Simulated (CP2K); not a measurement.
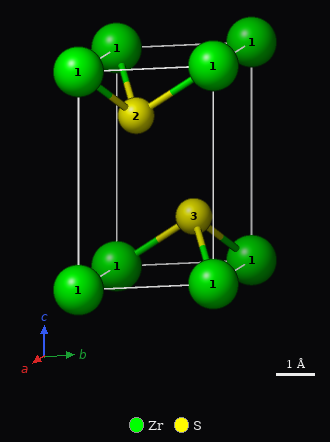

Figure 1. The input geometry (ball-and-stick view of the cell of the calculation, seen slightly off an axis; atoms are numbered from 1 in the order of the input). Near neighbours in the crystal (not all of them lie inside the picture): Zr has 6 S at 2.57 Å; S has 3 Zr at 2.57 Å.

Run report: ZrS2, single-point calculation

- system: ZrS2 (P-3m1, 3 atoms in the cell)
- method: DFT, PBE, Gaussian and plane waves, basis SZV-MOLOPT-SR-GTH, GTH potentials (CP2K 2026.2)

The structure derives from a Materials Project entry. The geometry comes from this level: r2scan-rvv10.

**Input file**
```
&GLOBAL
 PROJECT run
 RUN_TYPE ENERGY_FORCE
 PRINT_LEVEL LOW
&END GLOBAL
&FORCE_EVAL
 METHOD QS
 STRESS_TENSOR ANALYTICAL
 &DFT
  BASIS_SET_FILE_NAME BASIS_MOLOPT
  POTENTIAL_FILE_NAME GTH_POTENTIALS
  &QS
   EXTRAPOLATION USE_GUESS
  &END QS
  &MGRID
   CUTOFF 350
   REL_CUTOFF 50
  &END MGRID
  &XC
   &XC_FUNCTIONAL PBE
   &END XC_FUNCTIONAL
  &END XC
  &KPOINTS
   SCHEME MONKHORST-PACK 5 5 5
   SYMMETRY F
   FULL_GRID F
  &END KPOINTS
  &SCF
   ADDED_MOS 9
   EPS_SCF 1e-6
   MAX_SCF 80
   &DIAGONALIZATION
   &END DIAGONALIZATION
   &MIXING
    METHOD BROYDEN_MIXING
    ALPHA 0.3
   &END MIXING
   &SMEAR
    METHOD FERMI_DIRAC
    ELECTRONIC_TEMPERATURE [K] 232
   &END SMEAR
   &PRINT
    &ITERATION_INFO
    &END ITERATION_INFO
   &END PRINT
  &END SCF
  &PRINT
   &BAND_STRUCTURE
    FILE_NAME bands.bs
    ADDED_MOS 6
    &KPOINT_SET
     UNITS B_VECTOR
     SPECIAL_POINT 0.00000000 0.00000000 0.00000000
     NPOINTS 0
    &END KPOINT_SET
    &KPOINT_SET
     UNITS B_VECTOR
     SPECIAL_POINT 0.50000000 0.00000000 0.00000000
     NPOINTS 0
    &END KPOINT_SET
    &KPOINT_SET
     UNITS B_VECTOR
     SPECIAL_POINT 0.33333333 0.33333333 0.00000000
     NPOINTS 0
    &END KPOINT_SET
    &KPOINT_SET
     UNITS B_VECTOR
     SPECIAL_POINT 0.00000000 0.00000000 0.50000000
     NPOINTS 0
    &END KPOINT_SET
    &KPOINT_SET
     UNITS B_VECTOR
     SPECIAL_POINT 0.50000000 0.00000000 0.50000000
     NPOINTS 0
    &END KPOINT_SET
    &KPOINT_SET
     UNITS B_VECTOR
     SPECIAL_POINT 0.33333333 0.33333333 0.50000000
     NPOINTS 0
    &END KPOINT_SET
    &KPOINT_SET
     UNITS B_VECTOR
     SPECIAL_POINT -0.08854200 0.04166700 0.00000000
     NPOINTS 0
    &END KPOINT_SET
    &KPOINT_SET
     UNITS B_VECTOR
     SPECIAL_POINT 0.00000000 0.50000000 0.50000000
     NPOINTS 0
    &END KPOINT_SET
    &KPOINT_SET
     UNITS B_VECTOR
     SPECIAL_POINT 0.25000000 0.00000000 0.00000000
     NPOINTS 0
    &END KPOINT_SET
    &KPOINT_SET
     UNITS B_VECTOR
     SPECIAL_POINT 0.00000000 0.25000000 0.00000000
     NPOINTS 0
    &END KPOINT_SET
    &KPOINT_SET
     UNITS B_VECTOR
     SPECIAL_POINT 0.00000000 0.00000000 0.25000000
     NPOINTS 0
    &END KPOINT_SET
    &KPOINT_SET
     UNITS B_VECTOR
     SPECIAL_POINT 0.25000000 0.25000000 0.00000000
     NPOINTS 0
    &END KPOINT_SET
    &KPOINT_SET
     UNITS B_VECTOR
     SPECIAL_POINT 0.25000000 0.00000000 0.25000000
     NPOINTS 0
    &END KPOINT_SET
    &KPOINT_SET
     UNITS B_VECTOR
     SPECIAL_POINT 0.00000000 0.25000000 0.25000000
     NPOINTS 0
    &END KPOINT_SET
    &KPOINT_SET
     UNITS B_VECTOR
     SPECIAL_POINT 0.25000000 0.25000000 0.25000000
     NPOINTS 0
    &END KPOINT_SET
   &END BAND_STRUCTURE
  &END PRINT
 &END DFT
 &SUBSYS
  &CELL
   A 3.67436193 0.00000000 0.00000000
   B -1.83718096 3.18209077 0.00000000
   C 0.00000000 0.00000000 5.85713580
  &END CELL
  &COORD
   SCALED
   Zr -0.00000000 0.00000000 0.00000000
   S 0.66666667 0.33333333 0.75376482
   S 0.33333333 0.66666667 0.24623518
  &END COORD
  &KIND Zr
   BASIS_SET SZV-MOLOPT-SR-GTH
   POTENTIAL GTH-PBE
  &END KIND
  &KIND S
   BASIS_SET SZV-MOLOPT-SR-GTH
   POTENTIAL GTH-PBE
  &END KIND
 &END SUBSYS
 &PRINT
  &STRESS_TENSOR
  &END STRESS_TENSOR
  &FORCES
  &END FORCES
 &END PRINT
&END FORCE_EVAL
```

Machine: 2 threads of Arm Neoverse V1, 24 GiB of memory available, shared host.

Launched with:
```bash
cp2k.psmp -i run.inp
```

**Log**
```
9lb6m4

 CP2K| version string:                                       CP2K version 2026.2
 CP2K|            -lib tblite libvori libbqb
 CP2K| Input file name                                                   run.inp

 GLOBAL| Force Environment number                                              1
 GLOBAL| Cholesky decomposition library                                ScaLAPACK
 GLOBAL| Direct generalized diagonalization requested                          F
 GLOBAL| Matrix multiplication library                                 ScaLAPACK

 GENERATE|  Preliminary Number of Bonds generated:                             0
 GENERATE|  Achieved consistency in connectivity generation.

 *******************************************************************************
 *******************************************************************************
 **                                                                           **
 **     #####                         ##              ##                      **
 **    ##   ##            ##          ##              ##                      **
 **   ##     ##                       ##            ######                    **
 **   ##     ##  ##   ##  ##   #####  ##  ##   ####   ##    #####    #####    **
 **   ##     ##  ##   ##  ##  ##      ## ##   ##      ##   ##   ##  ##   ##   **
 **   ##  ## ##  ##   ##  ##  ##      ####     ###    ##   ######   ######    **
 **    ##  ###   ##   ##  ##  ##      ## ##      ##   ##   ##       ##        **
 **     #######   #####   ##   #####  ##  ##  ####    ##    #####   ##        **
 **           ##                                                    ##        **
 **                                                                           **
 **                                                ... make the atoms dance   **
 **                                                                           **
 **                      J. Chem. Phys. 152, 194103 (2020)                    **
 **                                                                           **
 *******************************************************************************

 *** available. The full set of unoccupied MOs will be used. Use           ***
 *** 'ADDED_MOS -1' to always use all available MOs and to get rid of this ***
 *** warning.                                                              ***

 TOTAL NUMBERS AND MAXIMUM NUMBERS

  Total number of            - Atomic kinds:                                   2
                             - Atoms:                                          3
                             - Shell sets:                                     3
                             - Shells:                                         8
                             - Primitive Cartesian functions:                 15
                             - Cartesian basis functions:                     19
                             - Spherical basis functions:                     18

  Maximum angular momentum of- Orbital basis functions:                        2
                             - Local part of the GTH pseudopotential:          2
                             - Non-local part of the GTH pseudopotential:      4

 SCF PARAMETERS         Density guess:                                    ATOMIC
                        --------------------------------------------------------
                        max_scf:                                              80
                        max_scf_history:                                       0
                        max_diis:                                              4
                        --------------------------------------------------------
                        eps_scf:                                        1.00E-06
                        eps_scf_history:                                0.00E+00
                        eps_diis:                                       1.00E-01
                        eps_eigval:                                     1.00E-05
                        --------------------------------------------------------
                        level_shift [a.u.]:                             0.000000
                        added MOs                                         6    0
                        --------------------------------------------------------
                        Mixing method:                            BROYDEN_MIXING
                                                charge density mixing in g-space
                        --------------------------------------------------------
                        Smear method:                                FERMI_DIRAC
                        Electronic temperature [K]:                        232.0
                        Electronic temperature [a.u.]:                  7.35E-04
                        Accuracy threshold:                             1.00E-10
                        --------------------------------------------------------
                        No outer SCF

 Extrapolation method: initial_guess

 Number of electrons:                                                         24
 Number of occupied orbitals:                                                 12
 Number of molecular orbitals:                                                18

 Number of orbital functions:                                                 18
 Number of independent orbital functions:                                     18

 SCF WAVEFUNCTION OPTIMIZATION

  ------------------------------------------------------------------------------
     1 NoMix/Diag. 0.30E+00    0.3     1.27340686       -67.2558043507 -6.73E+01
     2 Broy./Diag. 0.30E+00    0.4     0.31040493       -67.0030698183  2.53E-01
     3 Broy./Diag. 0.30E+00    0.4     0.05621556       -67.4450404167 -4.42E-01
     4 Broy./Diag. 0.30E+00    0.4     0.05031808       -67.3464235939  9.86E-02
     5 Broy./Diag. 0.30E+00    0.4     0.02995343       -67.2895376698  5.69E-02
     6 Broy./Diag. 0.30E+00    0.4     0.00063874       -67.3291277920 -3.96E-02
     7 Broy./Diag. 0.30E+00    0.4     0.00030709       -67.3334810076 -4.35E-03
     8 Broy./Diag. 0.30E+00    0.4     0.00000951       -67.3337867586 -3.06E-04
     9 Broy./Diag. 0.30E+00    0.4     0.00003077       -67.3343231714 -5.36E-04
    10 Broy./Diag. 0.30E+00    0.4     0.00000202       -67.3343009913  2.22E-05
    11 Broy./Diag. 0.30E+00    0.4     0.00000305       -67.3342373161  6.37E-05
    12 Broy./Diag. 0.30E+00    0.4     0.00000013       -67.3342297631  7.55E-06

  *** SCF run converged in    12 steps ***

  Electronic density on regular grids:        -23.9999999978        0.0000000022
  Core density on regular grids:               23.9999999978       -0.0000000022
  Total charge density on r-space grids:       -0.0000000001
  Total charge density g-space grids:          -0.0000000001

  Overlap energy of the core charge distribution:               0.00000000000130
  Self energy of the core charge distribution:               -134.78814974727553
  Core Hamiltonian energy:                                     32.62518016544059
  Hartree energy:                                              45.74916231858202
  Exchange-correlation energy:                                -10.92042249967417
  Electronic entropic energy:                                  -0.00000000012718
  Fermi energy:                                                 0.30200383470135

  Total energy:                                               -67.33422976305297
  Total energy (extrapolated to T->0):                        -67.33422976298938

 KPOINTS| Band Structure Calculation
 KPOINTS| Number of k-point sets                                              15
 KPOINTS| Number of added MOs/bands                                            6
 KPOINTS| Number of k-points in set    1                                       1
 KPOINTS| In units of b-vector [2pi/Bohr]
 KPOINTS| Special point     1 not specifi     0.000000     0.000000     0.000000
 KPOINTS| Time for k-point line                                            0.002
 KPOINTS| Number of k-points in set    2                                       1
 KPOINTS| In units of b-vector [2pi/Bohr]
 KPOINTS| Special point     1 not specifi     0.500000     0.000000     0.000000
 KPOINTS| Time for k-point line                                            0.001
 KPOINTS| Number of k-points in set    3                                       1
 KPOINTS| In units of b-vector [2pi/Bohr]
 KPOINTS| Special point     1 not specifi     0.333333     0.333333     0.000000
 KPOINTS| Time for k-point line                                            0.001
 KPOINTS| Number of k-points in set    4                                       1
 KPOINTS| In units of b-vector [2pi/Bohr]
 KPOINTS| Special point     1 not specifi     0.000000     0.000000     0.500000
 KPOINTS| Time for k-point line                                            0.001
 KPOINTS| Number of k-points in set    5                                       1
 KPOINTS| In units of b-vector [2pi/Bohr]
 KPOINTS| Special point     1 not specifi     0.500000     0.000000     0.500000
 KPOINTS| Time for k-point line                                            0.001
 KPOINTS| Number of k-points in set    6                                       1
 KPOINTS| In units of b-vector [2pi/Bohr]
 KPOINTS| Special point     1 not specifi     0.333333     0.333333     0.500000
 KPOINTS| Time for k-point line                                            0.001
 KPOINTS| Number of k-points in set    7                                       1
 KPOINTS| In units of b-vector [2pi/Bohr]
 KPOINTS| Special point     1 not specifi    -0.088542     0.041667     0.000000
 KPOINTS| Time for k-point line                                            0.001
 KPOINTS| Number of k-points in set    8                                       1
 KPOINTS| In units of b-vector [2pi/Bohr]
 KPOINTS| Special point     1 not specifi     0.000000     0.500000     0.500000
 KPOINTS| Time for k-point line                                            0.001
 KPOINTS| Number of k-points in set    9                                       1
 KPOINTS| In units of b-vector [2pi/Bohr]
 KPOINTS| Special point     1 not specifi     0.250000     0.000000     0.000000
 KPOINTS| Time for k-point line                                            0.001
 KPOINTS| Number of k-points in set   10                                       1
 KPOINTS| In units of b-vector [2pi/Bohr]
 KPOINTS| Special point     1 not specifi     0.000000     0.250000     0.000000
 KPOINTS| Time for k-point line                                            0.001
 KPOINTS| Number of k-points in set   11                                       1
 KPOINTS| In units of b-vector [2pi/Bohr]
 KPOINTS| Special point     1 not specifi     0.000000     0.000000     0.250000
 KPOINTS| Time for k-point line                                            0.001
 KPOINTS| Number of k-points in set   12                                       1
 KPOINTS| In units of b-vector [2pi/Bohr]
 KPOINTS| Special point     1 not specifi     0.250000     0.250000     0.000000
 KPOINTS| Time for k-point line                                            0.001
 KPOINTS| Number of k-points in set   13                                       1
 KPOINTS| In units of b-vector [2pi/Bohr]
 KPOINTS| Special point     1 not specifi     0.250000     0.000000     0.250000
 KPOINTS| Time for k-point line                                            0.001
 KPOINTS| Number of k-points in set   14                                       1
 KPOINTS| In units of b-vector [2pi/Bohr]
 KPOINTS| Special point     1 not specifi     0.000000     0.250000     0.250000
 KPOINTS| Time for k-point line                                            0.001
 KPOINTS| Number of k-points in set   15                                       1
 KPOINTS| In units of b-vector [2pi/Bohr]
 KPOINTS| Special point     1 not specifi     0.250000     0.250000     0.250000
 KPOINTS| Time for k-point line                                            0.001

 ENERGY| Total FORCE_EVAL ( QS ) energy [hartree]            -67.334226408462968

 FORCES| Atomic forces [hartree/bohr]
 FORCES|   Atom     x               y               z               |f|
 FORCES|      1  4.53236361E-15  4.93803697E-09 -5.11110055E-10   4.96441765E-09
 FORCES|      2 -4.96948586E-09 -1.25824901E-09  3.00816348E-02   3.00816348E-02
 FORCES|      3  4.96948732E-09 -3.67977947E-09 -3.00816343E-02   3.00816343E-02
 FORCES| Sum     5.99426768E-15  8.49510204E-15 -7.73929532E-14
 FORCES| Total atomic force                                       7.80882014E-14

 STRESS| Analytical stress tensor [bar]
 STRESS|                        x                   y                   z
 STRESS|      x       -8.35462161335E+04  -1.77774199139E-01   1.80452988046E-02
 STRESS|      y       -1.77774199139E-01  -8.35464678010E+04  -2.24167521650E-02
 STRESS|      z        1.80452988046E-02  -2.24167521650E-02  -8.48601093281E+04
 STRESS| 1/3 Trace                                            -8.39842644208E+04
 STRESS| Determinant                                          -5.92322821098E+14

 STRESS| Eigenvectors and eigenvalues of the analytical stress tensor [bar]
 STRESS|                        1                   2                   3
 STRESS| Eigenvalues  -8.48601093287E+04  -8.35465597693E+04  -8.35461241645E+04
 STRESS|      x          -0.000013731912      0.459487034167      0.888184477034
 STRESS|      y           0.000017062730      0.888184477096     -0.459487033936
 STRESS|      z           0.999999999760     -0.000008845217      0.000020036574
```

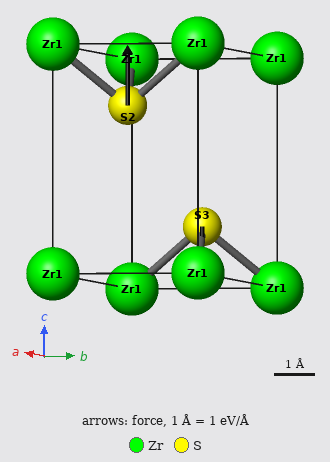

Figure 2. Forces on the atoms as black arrows (ball-and-stick view of the cell of the calculation, seen at an oblique angle; atoms are numbered from 1 in the order of the input). The largest act on S2, S3 (1.55 eV/Å). The geometry is not a stationary point of this energy.

**Key numbers**

```json
{"quantity": "outcome", "value": "converged"}
{"quantity": "space group (tolerance 0.01 Å)", "value": "P-3m1 (164)"}
{"quantity": "electrons treated", "value": "24"}
{"quantity": "free energy", "value": "−1832.2576 eV"}
{"quantity": "band gap", "value": "0.53 eV"}
{"quantity": "pressure", "value": "−8.40 GPa"}
{"quantity": "largest force (length of the vector)", "value": "1.547 eV/Å"}
{"quantity": "wall time", "value": "5.6 s (CPU time 10 s)"}
{"quantity": "peak memory", "value": "0.21 GiB"}
```

**Remarks**

The cell is under a tension of 8.4 GPa at this level, so it is not at its volume of zero pressure.
